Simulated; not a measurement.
**Run report: AlP, geometry relaxation (part 2 of 3)**

AlP (slab, 6 atoms in the cell); DFT r2SCAN, scalar-relativistic, plane waves, PAW, no spin polarisation; cutoff 500 eV, 9×9×1 k-mesh, Gaussian smearing of 0.05 eV. The structure derives from an entry of the Crystallography Open Database. The input holds or restrains some coordinates. It belongs to a series of runs on one base structure; here: clean slab, lower half held.

Geometry of the input (Å; fractional positions):
```
3.8739  0.0000  0.0000
-1.9369  3.3549  0.0000
0.0000  0.0000  24.1168
P  0.0000  0.0000  0.3525
Al 0.3333  0.6667  0.3852
P  0.3333  0.6667  0.4836
Al 0.6667  0.3333  0.5164
P  0.6667  0.3333  0.6148
Al 0.0000  0.0000  0.6475
```

**Output, continued**
```
SCF iter   1: F=—  HF=-3900.254573 eV  |F-HF|=—  |Δ(HF+E_count)|=         —  Δρ=1.57e-3  dr2=1.85e-1  dr2_τ=9.44e-4  ethr=8.68e-4  p=0.242 e·Å  D=1.40e-1 V/Å  ΔV_dip=-3.37 eV  dr2_dipole=1.00e-1  V_vac-E_F(+/−)=3.11/6.48 eV  ⟨swp⟩=1.0  Hψ=933  notcnv=0  defer=15
efield: sawtooth ramp at fractional position 0.9800 (handed on by an earlier solve), width 0.0400; the density the first Hamiltonian is built on has a dipole p = 0.242 e·Å; the dipole correction subtracts the counter field D = 1.40e-1 V/Å, which shifts the + side's vacuum level by -3.37 eV against the − side's; the planar-averaged density in the ramp window peaks in size at 3.0e-7 e/Å³
preconditioner: auto → LDOS  [metal: Δε(μ)=0.047 eV  Ē_g=8.160 eV  σ=0.050 eV  W_gap=0.43  n_scr=12 (ndim 8)  ℏωp=10.3 eV  f_vac=0.533  D(μ)=2.50/eV (n_scr^D=8)  β→1.0]
SCF iter   2: F=—  HF=-3900.269795 eV  |F-HF|=—  |Δ(HF+E_count)|=   1.52e-2  Δρ=3.66e-3  dr2=9.69e-1  dr2_τ=1.06e-3  ethr=7.69e-4  p=0.262 e·Å  D=1.51e-1 V/Å  ΔV_dip=-3.65 eV  dr2_dipole=5.45e-1  V_vac-E_F(+/−)=3.01/6.66 eV  ⟨swp⟩=2.1  Hψ=251  notcnv=0  defer=15  recentre
SCF iter   3: F=—  HF=-3900.256655 eV  |F-HF|=—  |Δ(HF+E_count)|=   1.31e-2  Δρ=8.44e-4  dr2=4.63e-2  dr2_τ=1.15e-5  ethr=7.69e-4  p=0.244 e·Å  D=1.41e-1 V/Å  ΔV_dip=-3.40 eV  dr2_dipole=2.47e-2  V_vac-E_F(+/−)=3.10/6.50 eV  ⟨swp⟩=1.2  Hψ=204  notcnv=0  defer=15
SCF iter   4: F=—  HF=-3900.256285 eV  |F-HF|=—  |Δ(HF+E_count)|=   3.71e-4  Δρ=1.62e-4  dr2=7.84e-4  dr2_τ=1.33e-6  ethr=1.93e-4  p=0.247 e·Å  D=1.42e-1 V/Å  ΔV_dip=-3.43 eV  dr2_dipole=4.76e-4  V_vac-E_F(+/−)=3.10/6.53 eV  ⟨swp⟩=1.6  Hψ=297  notcnv=0  defer=15
SCF iter   5: F=—  HF=-3900.256122 eV  |F-HF|=—  |Δ(HF+E_count)|=   1.63e-4  Δρ=7.22e-5  dr2=3.68e-5  dr2_τ=5.75e-7  ethr=3.27e-6  p=0.245 e·Å  D=1.41e-1 V/Å  ΔV_dip=-3.41 eV  dr2_dipole=5.50e-6  V_vac-E_F(+/−)=3.10/6.51 eV  ⟨swp⟩=2.1  Hψ=317  notcnv=0  defer=15
SCF iter   6: F=—  HF=-3900.256046 eV  |F-HF|=—  |Δ(HF+E_count)|=   7.53e-5  Δρ=3.24e-5  dr2=8.32e-6  dr2_τ=6.04e-8  ethr=1.53e-7  p=0.245 e·Å  D=1.41e-1 V/Å  ΔV_dip=-3.41 eV  dr2_dipole=2.77e-7  V_vac-E_F(+/−)=3.10/6.51 eV  ⟨swp⟩=2.6  Hψ=326  notcnv=0  defer=15
SCF iter   7: F=—  HF=-3900.256048 eV  |F-HF|=—  |Δ(HF+E_count)|=   1.35e-6  Δρ=1.11e-5  dr2=3.48e-6  dr2_τ=9.10e-9  ethr=3.47e-8  p=0.245 e·Å  D=1.41e-1 V/Å  ΔV_dip=-3.41 eV  dr2_dipole=1.63e-6  V_vac-E_F(+/−)=3.10/6.51 eV  ⟨swp⟩=2.8  Hψ=327  notcnv=0  defer=15
SCF iter   8: F=—  HF=-3900.256048 eV  |F-HF|=—  |Δ(HF+E_count)|=   3.63e-7  Δρ=3.59e-6  dr2=2.80e-7  dr2_τ=8.04e-10  ethr=1.45e-8  p=0.245 e·Å  D=1.41e-1 V/Å  ΔV_dip=-3.41 eV  dr2_dipole=1.29e-8  V_vac-E_F(+/−)=3.11/6.51 eV  ⟨swp⟩=1.1  Hψ=213  notcnv=0  defer=15
SCF iter   9: F=—  HF=-3900.256048 eV  |F-HF|=—  |Δ(HF+E_count)|=   8.75e-8  Δρ=2.70e-6  dr2=3.55e-7  dr2_τ=2.08e-10  ethr=4.17e-10  p=0.245 e·Å  D=1.41e-1 V/Å  ΔV_dip=-3.41 eV  dr2_dipole=1.63e-7  V_vac-E_F(+/−)=3.11/6.51 eV  ⟨swp⟩=19.8  Hψ=2086  notcnv=0
SCF iter  10: F=-3900.256048 eV  HF=-3900.256048 eV  |F-HF|=5.59e-10  |Δ(HF+E_count)|=   1.94e-9  Δρ=5.73e-7  dr2=5.11e-9  dr2_τ=2.29e-11  ethr=4.17e-10  p=0.245 e·Å  D=1.41e-1 V/Å  ΔV_dip=-3.41 eV  dr2_dipole=7.53e-15  V_vac-E_F(+/−)=3.11/6.52 eV  ⟨swp⟩=10.5  Hψ=1606  notcnv=0
SCF 4 converged in 10 iterations: F = -3900.256048 eV  dr2 = 5.11e-9
relax step   4: F+E_penalty+E_count = -3900.25604800 eV  Δ(F+E_penalty+E_count) = -1.887e-3 eV  max|allowed force component| = 1.542e-2 eV/Å  Δτ_max = 0.0515 Å  (10 SCF iters, accepted)
iter 1 solved again at ethr=2.14e-11 eV; its pass at ethr=3.10e-3 eV (dr2=5.14e-9 eV) is discarded
SCF iter   1: F=—  HF=-3900.256048 eV  |F-HF|=—  |Δ(HF+E_count)|=         —  Δρ=5.72e-7  dr2=5.11e-9  dr2_τ=2.30e-11  ethr=2.14e-11  p=0.245 e·Å  D=1.41e-1 V/Å  ΔV_dip=-3.41 eV  dr2_dipole=7.01e-15  V_vac-E_F(+/−)=3.11/6.52 eV  ⟨swp⟩=1.0  Hψ=1454  notcnv=0
efield: sawtooth ramp at fractional position 0.9800 (kept from the solve that this one continues, or follows in the run), width 0.0400; the density the first Hamiltonian is built on has a dipole p = 0.245 e·Å; the dipole correction subtracts the counter field D = 1.41e-1 V/Å, which shifts the + side's vacuum level by -3.41 eV against the − side's; the planar-averaged density in the ramp window peaks in size at 1.8e-7 e/Å³
preconditioner: auto → LDOS  [insulator: Δε(μ)=0.120 eV  Ē_g=8.150 eV  σ=0.050 eV  W_gap=0.65  n_scr=12 (ndim 8)  ℏωp=10.3 eV  f_vac=0.533  D(μ)=3.11/eV (n_scr^D=10)  ε∞_Penn≈2.6  β→1.0]
SCF iter   2: F=-3900.256048 eV  HF=-3900.256048 eV  |F-HF|=8.63e-9  |Δ(HF+E_count)|=  7.89e-10  Δρ=5.10e-7  dr2=6.67e-9  dr2_τ=2.20e-11  ethr=2.13e-11  p=0.245 e·Å  D=1.41e-1 V/Å  ΔV_dip=-3.41 eV  dr2_dipole=4.51e-9  V_vac-E_F(+/−)=3.11/6.52 eV  ⟨swp⟩=10.5  Hψ=1513  notcnv=0
SCF 5 converged in 2 iterations: F = -3900.256048 eV  dr2 = 6.67e-9
```

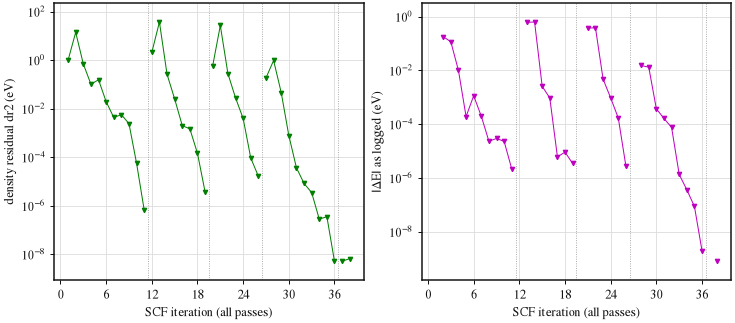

Convergence of the self-consistent field: density residual dr2 and size of the energy change against the SCF iteration. Dotted lines part the SCF passes that the log prints in full.

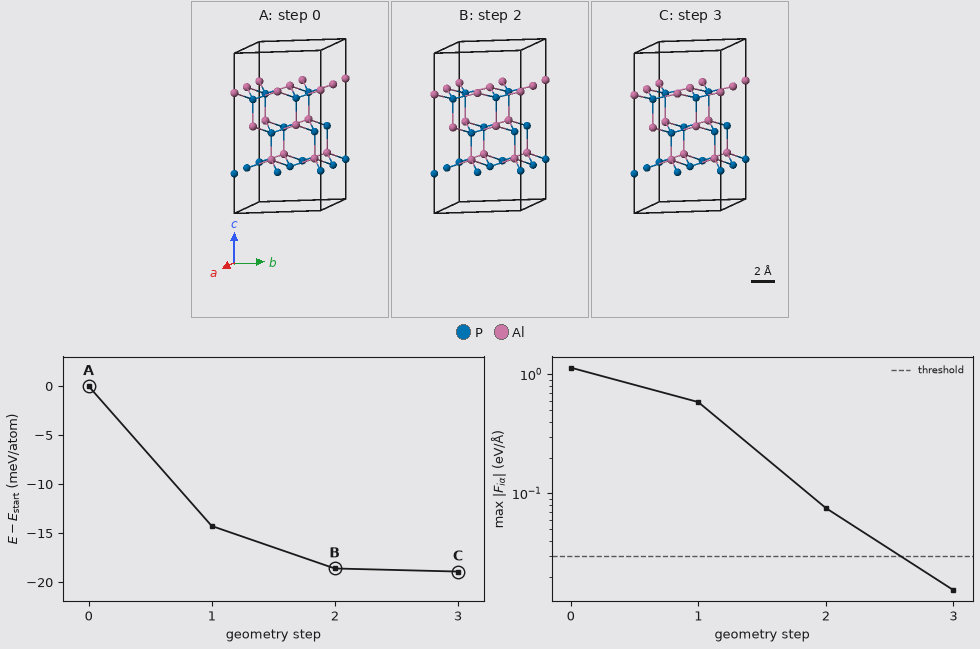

Frames of the restrained relaxation (ball-and-stick view of the 2 × 2 repeat of the cell, with the vacuum cut short, seen slightly off an axis) above the curves, on which the letters mark them (the first geometry is step 0 here and step 1 in the log).

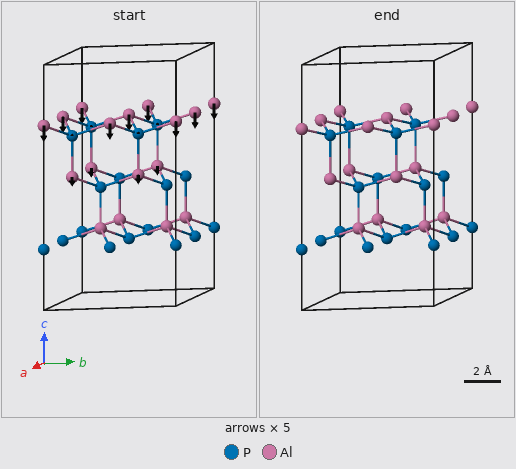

Before (left) and after (right) the restrained relaxation, at one scale (ball-and-stick view of the 2 × 2 repeat of the cell, with the vacuum cut short, seen slightly off an axis). The black arrows give the displacements, magnified 5 times. After 3 geometry steps the energy has fallen by 18.9 meV per atom. Largest force component left free by the constraints: 1.1 eV/Å at the start, 0.015 eV/Å at the end. The atom that moves furthest is Al6 (0.19 Å). By element the largest moves are Al 0.19 Å, P 0.03 Å. The cell stays as it was. Among the contacts that change: Al4–P5 2.372 → 2.507 Å, P5–Al6 2.372 → 2.310 Å, P3–Al4 2.372 → 2.338 Å. Among the angles that change: Al4–P5–Al6 109.5° → 104.5°, P5–Al6–P5 109.5° → 114.0°, Al6–P5–Al6 109.5° → 114.0°. (Atoms are counted from 1 in the order of the input.)

```
WARN: The output density's exchange-correlation potential varies sharply where the density is thin. Do not read a vacuum level from v_tot or v_xc, or from such a field of the output density. On a cell that repeats whose density bears no net charge and no dipole along the vacuum's axis use v_es (v_loc + v_h of the components); under efield.dipole_correction with no amplitude use v_es + v_field, which holds any external_charges[].barrier, or the levels of the report's work_function block, which leave it out; under a non-zero efield.amplitude the vacuum is tilted and has no level; on a cell that repeats and bears such a dipole with no correction it is tilted too, and efield.dipole_correction with no amplitude gives each side of its ramp a level where efield: is served; in a cell that repeats whose density bears a net charge (total_charge, or a fill off its count) it is curved and has none; of a slab under crystal.periodic whose density bears no net charge use v_es, which has a level on each side, short of where the two are joined; of another it falls or rises all the way out and has none; of a slab beside external_charges read slab_vacuum_level instead, which it has where they leave it neutral. The grid or the basis barely resolves most such structure, and the values can differ between equally converged runs; as a rule a tighter scf.convergence.dr2_threshold does not remove it. Where the density itself ripples (under the LDA too) a higher basis.ecutwfc lessens it. The files hold the spikes' plane waves up to the density's cutoff. Files: v_tot_of_output_density and the like, and their columns of v_z.tsv (output.write_potential); v_xc_of_output_density and the like, and their columns of v_comp_z.tsv (output.write_potential_components). Measured: with its Gaussian average of σ = 0.25 Å subtracted twice, the exchange-correlation potential is over 0.1 eV at 863 of the grid points where the equally averaged density (valence and model cores) is under 1e-3 e/Å³, and 0.218 eV at the most among them, at an averaged density of 5.0e-4 e/Å³. The input density's (outcome.potential() and, of a run that writes arrays, v_tot and v_xc) is over 0.1 eV, so measured, at 922 points of its own thin density, 0.429 eV at the most. See output.write_potential in the manual, Limitations
SCF converged after 2 iterations
Free energy (F): -3900.256048 eV
Harris-Foulkes:  -3900.256048 eV  (|F-HF|=8.63e-9)
Internal energy: -3900.252156 eV  (E = F + TS)
E sigma→0 (E₀):  -3900.254102 eV
Entropy (-TS):   -0.003892 eV (-0.649 meV/atom)
Fermi energy:    -0.613914 eV
Dipole field:    D = 0.141242 V/Å  (p = 0.244652 e·Å, saw-weighted, corrected)
Work function:   Φ+ = 3.1081 eV   Φ− = 6.5144 eV
Levels:          The Fermi level and band energies are counted from a zero that moves with the ramp; work functions are not
--- Per-component energies (eV) ---
  E_band       = -145.251142
  E_kinetic    = 278.084511
  E_local      = -6445.480211  (includes V_loc(G=0)·N_el)
  E_nonlocal   = 130.540066
  E_hartree    = 3099.471816
  E_xc         = -283.819772
  E_vxc        = -286.267461  (∫ρ·V_xc dr)
  E_paw        = -3147.223476  (= ΣΔE_a)
  E_vpaw       = -34.159998  (= ΣTr[D̂ρ^β])
  E_aug_tail   = -0.000001  (compensation charges beyond the density's cutoff)
  E_vtau       = 12.609853  (kinetic-family band-sum trace: ∫τ·v_τ [+ j·A + Jᵃ·Aᵃ] dr)
  E_efield     = 0.017278  (sawtooth field / dipole correction)
  E_vefield    = 0.477606  (∫n·V_field dr)
  E_ewald      = 2468.610483
  E_core_change = -0.452851  (= ΣΔE_core)
  E_smearing   = -0.003892  (= −TS)
  E_closure    = 0.000000  (closes the sum)
  Σ components = -3900.256048   (vs F -3900.256048, Δ=0.00e0)
--- Forces (eV/Å), atoms counted from 1 ---
  atom   1  P      0.00000000     0.00000000     0.56542087
  atom   2  Al     0.00000000     0.00000000    -1.21894432
  atom   3  P     -0.00000000     0.00000000     0.63437702
  atom   4  Al     0.00000000    -0.00000000     0.00751894
  atom   5  P     -0.00000000     0.00000000     0.01538742
  atom   6  Al    -0.00000000     0.00000000    -0.00385231
  max |Σ_I F_I| component: 9.24e-5 eV/Å
--- Band table (eV; the first three rows and the last of 12) ---
  k-point 0: bands = ["-14.2428", "-12.9891", "-11.0121", "-6.8427", "-4.5242", "-3.5738", "-3.5738", "-2.3610", "-2.3610", "-1.3687", "-0.4627", "-0.4627", "-0.0626", "0.9012", "2.0972", "2.4201", "2.4201", "2.6738"]
  k-point 1: bands = ["-14.1239", "-12.8754", "-10.8964", "-6.7561", "-4.6707", "-4.1144", "-3.7540", "-3.1363", "-2.5267", "-1.2296", "-1.1704", "-0.6277", "-0.0418", "1.3589", "2.3360", "2.5983", "2.8052", "2.8438"]
  k-point 2: bands = ["-13.7863", "-12.5564", "-10.5713", "-6.6141", "-5.8274", "-4.4371", "-4.2097", "-4.1375", "-2.8903", "-2.4639", "-0.9918", "-0.9660", "-0.1850", "0.9840", "2.1729", "3.1118", "3.2388", "3.6567"]
  k-point 11: bands = ["-12.5882", "-11.5086", "-9.4937", "-7.9003", "-6.9839", "-6.4500", "-5.3650", "-5.2200", "-4.3011", "-3.2894", "-2.9742", "-0.9295", "-0.3922", "2.0350", "2.1489", "3.1831", "4.0354", "4.5410"]
--- Relaxed structure (4 steps of the walk, 4 accepted, 0 SCFs on fresh bases) ---
  F+E_penalty+E_count = -3900.25604800 eV   max|allowed force component| = 1.542e-2 eV/Å
  atoms:
    - { symbol: P, position: [0.0, 0.0, 0.3524512878] }
    - { symbol: Al, position: [0.3333333333333333, 0.6666666666666666, 0.3852398905] }
    - { symbol: P, position: [0.3333333333333333, 0.6666666666666666, 0.48360569859999997] }
    - { symbol: Al, position: [0.6666666666666666, 0.3333333333333333, 0.5118417839353848] }
    - { symbol: P, position: [0.6666666666666666, 0.3333333333333333, 0.6158077585218203] }
    - { symbol: Al, position: [-5.302990569121553e-34, 0.0, 0.6397876862163194] }
```

**Trajectory as extended XYZ (Å, eV, eV/Å), 4 frames, from step=1 to step=4**
```
6
Lattice="3.8739 0.0000 0.0000 -1.9369 3.3549 0.0000 0.0000 0.0000 24.1168" Properties=species:S:1:pos:R:3:forces:R:3 step=1 energy=-3900.14264
P     0.0000    0.0000    8.5000    0.0000   0.0000   0.5879
Al    0.0000    2.2366    9.2908    0.0000   0.0000  -1.0707
P     0.0000    2.2366   11.6630    0.0000   0.0000   0.9133
Al    1.9369    1.1183   12.4538    0.0000   0.0000  -0.9312
P     1.9369    1.1183   14.8261    0.0000   0.0000   1.1375
Al    0.0000    0.0000   15.6168    0.0000   0.0000  -0.6372
6
Lattice="3.8739 0.0000 0.0000 -1.9369 3.3549 0.0000 0.0000 0.0000 24.1168" Properties=species:S:1:pos:R:3:forces:R:3 step=2 energy=-3900.22817
P     0.0000    0.0000    8.5000    0.0000   0.0000   0.5730
Al    0.0000    2.2366    9.2908    0.0000   0.0000  -1.1507
P     0.0000    2.2366   11.6630    0.0000   0.0000   0.6734
Al    1.9369    1.1183   12.3845    0.0000   0.0000  -0.4186
P     1.9369    1.1183   14.8074    0.0000   0.0000   0.5846
Al    0.0000    0.0000   15.4922    0.0000   0.0000  -0.2616
6
Lattice="3.8739 0.0000 0.0000 -1.9369 3.3549 0.0000 0.0000 0.0000 24.1168" Properties=species:S:1:pos:R:3:forces:R:3 step=3 energy=-3900.25416
P     0.0000    0.0000    8.5000    0.0000   0.0000   0.5660
Al    0.0000    2.2366    9.2908    0.0000   0.0000  -1.2001
P     0.0000    2.2366   11.6630    0.0000   0.0000   0.7266
Al    1.9369    1.1183   12.3650    0.0000   0.0000  -0.0446
P     1.9369    1.1183   14.8764    0.0000   0.0000   0.0291
Al    0.0000    0.0000   15.4811    0.0000   0.0000  -0.0754
6
Lattice="3.8739 0.0000 0.0000 -1.9369 3.3549 0.0000 0.0000 0.0000 24.1168" Properties=species:S:1:pos:R:3:forces:R:3 step=4 energy=-3900.25605
P     0.0000    0.0000    8.5000    0.0000   0.0000   0.5654
Al    0.0000    2.2366    9.2908    0.0000   0.0000  -1.2189
P     0.0000    2.2366   11.6630    0.0000   0.0000   0.6344
Al    1.9369    1.1183   12.3440    0.0000   0.0000   0.0075
P     1.9369    1.1183   14.8513    0.0000   0.0000   0.0154
Al    0.0000    0.0000   15.4296    0.0000   0.0000  -0.0039
```

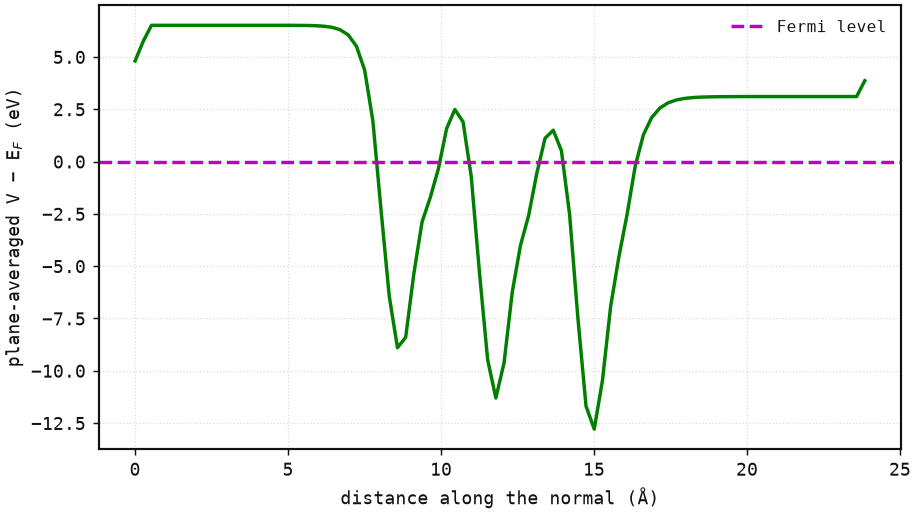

Plane average of the electrostatic potential energy of an electron across the cell, from the Fermi level. The vacuum level lies 3.11 eV above the Fermi level on the upper side and 6.51 eV on the lower.

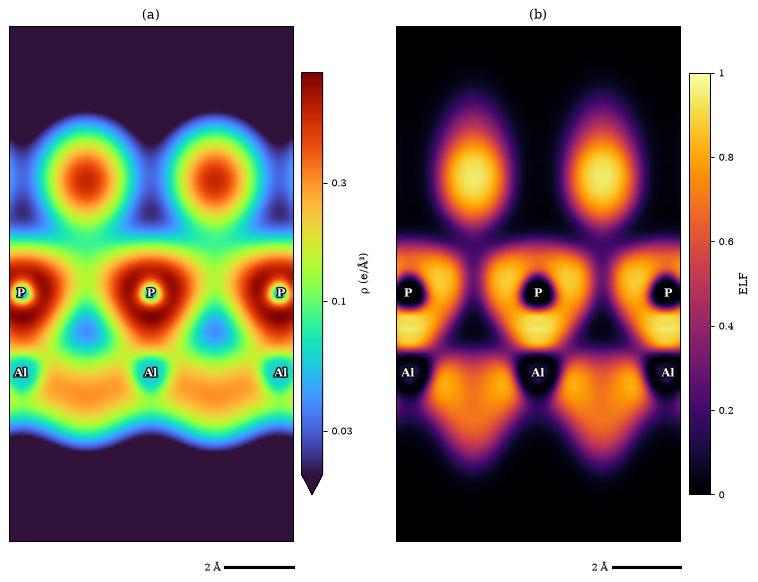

(a) valence pseudo-density; (b) electron localisation function on the (11̄0) plane of the calculation cell, a cut from vacuum to vacuum. The section cuts through Al and P sites. Al–P (2.37 Å): the density is about 0.49 e/Å³ at the midpoint; the ELF peaks at about 0.95 between the atoms (a covalent bond). The density dies away to nearly zero in the vacuum. In a PAW calculation such maps are meaningful between the atoms, not at the nuclei.

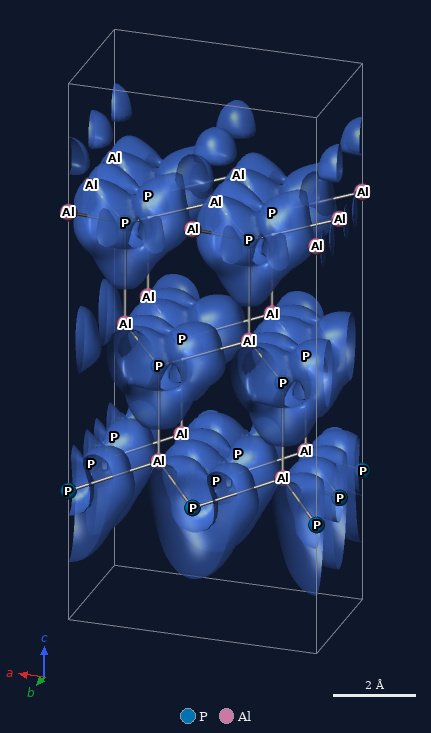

Isosurface of the ELF at 0.75 (blue), seen at an oblique angle. Only the valence region is drawn (cores and ρ < 0.01 e/Å³ removed). Sticks mark near contacts.

A run of the r2SCAN relaxation behind this (6 atoms in its input) took 16 s (wall time) on 4 threads of Intel Xeon 6975P-C (Granite Rapids), with a peak memory of 1.3 GiB. Launch command: `dft run input.yaml --threads 4 --pin off --max-ram 10240MiB --backend cpu --events-out ev --progress --plain --runs-dir out`. The host was shared, and the program was a development build.
